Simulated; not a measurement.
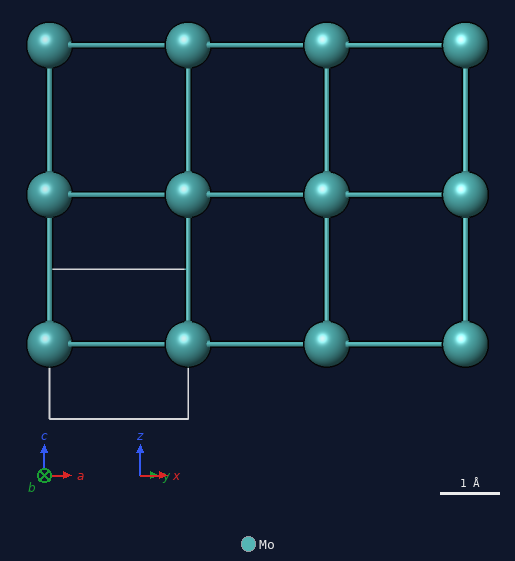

A scan of solid Mo (P6/mmm): the cell is strained equally along x and y and separately along z, with the atoms kept at their fractional coordinates. x, y and z are the Cartesian axes of the input. The picture shows the reference cell. Style: ball-and-stick. Shown: the cell of the calculation, repeated 3 × 3 × 3 with one cell outlined, along the b axis.

The calculation used DFT PBEsol, scalar-relativistic, plane waves, PAW. (plane-wave cutoff 420 eV; k-point mesh 18 × 18 × 18; occupations gaussian; smearing width 0.15 eV; no spin polarisation). Energies (free energies at the smearing named) are counted from the cell as listed in its source, which wasn't relaxed.

```
Mo
1.0
     2.73551    0.00000    0.00000
    -1.36776    2.36902    0.00000
     0.00000    0.00000    2.55518
Mo
1
Direct
  0.00000 0.00000 0.50000
```

> Give the energy at each point on a grid with rows −0.030, −0.015, 0.000, 0.015, 0.030 and columns −0.030, −0.015, 0.000, 0.015, 0.030 (strain along x and y; strain along z).

Rows: strain along x and y; columns: strain along z; values in meV/atom.

|  | −0.030 | −0.015 | 0.000 | 0.015 | 0.030 |
| --- | --- | --- | --- | --- | --- |
| −0.030 | 63.6 | 50.1 | 47.8 | 56.2 | 73.8 |
| −0.015 | 13.4 | 6.1 | 9.2 | 22.2 | 44.3 |
| 0.000 | −7.2 | −8.6 | 0.0 | 17.7 | 44.0 |
| 0.015 | −2.4 | 2.3 | 16.3 | 38.8 | 69.1 |
| 0.030 | 23.9 | 34.9 | 54.5 | 81.8 | 116.4 |

In pairs of (strain along x and y; strain along z): the lowest computed point lies at (0.000, −0.015) (−8.6 meV/atom), the highest at (0.030, 0.030) (116.4 meV/atom). The valley is tilted: raising the in-plane strain is made harder by raising the strain along z. Over the ranges scanned the energy rises more along the first axis, the in-plane strain. The pressure runs from −19.3 GPa at (0.030, 0.030) to 19.6 GPa at (−0.030, −0.030).

As a map, interpolated between the computed points (dots):

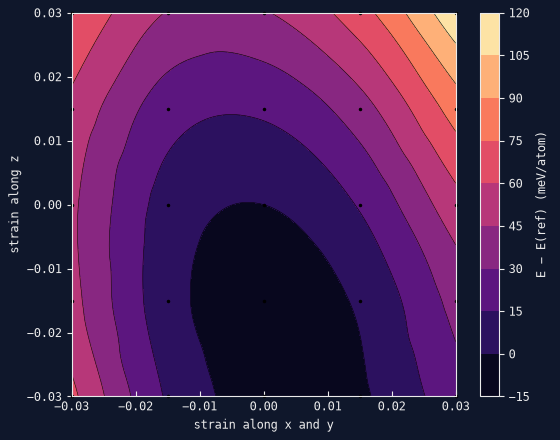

Time and hardware: 25 of the runs behind this (PBEsol single point) took 1.4 to 12 s of wall time each (median 5.6 s), on one thread of AMD EPYC 9R45 (Zen 5) or Intel Xeon Platinum 8259CL (Skylake/Cascade Lake). Launch command: `dft run input.yaml --threads 1 --pin off --max-ram 2560MiB --backend cpu --events-out ev --progress --plain --runs-dir out`. The hosts were shared, so the times are rough. The program was a development build.
